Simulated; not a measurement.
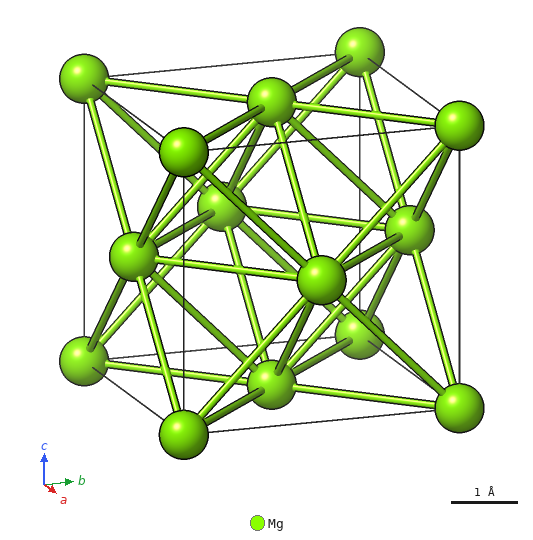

Shown here is a ball-and-stick view of the crystal, taken slightly off an axis. The wireframe shows the conventional unit cell.

How many atoms does the cell contain?

4 (magnesium), counting shared atoms by their share.

To which lattice type does it belong?

Face-centred cubic.

Give the space group.

Fm-3m (No. 225), with Mg on 4a.

Which known structure type is this?

Face-centred cubic (Cu type).

How far does the bonding extend?

The bonds build a three-dimensional framework.

Provenance: a structure listed in the Materials Project. Earlier steps of the study may have refined or changed the cell and positions. It was set up as input for a calculation with the program.

Run time: the PBE+rVV10 fixed-volume relaxation behind this lasted 0.04 s of wall time on one thread (processor not recorded). The program was a development build.
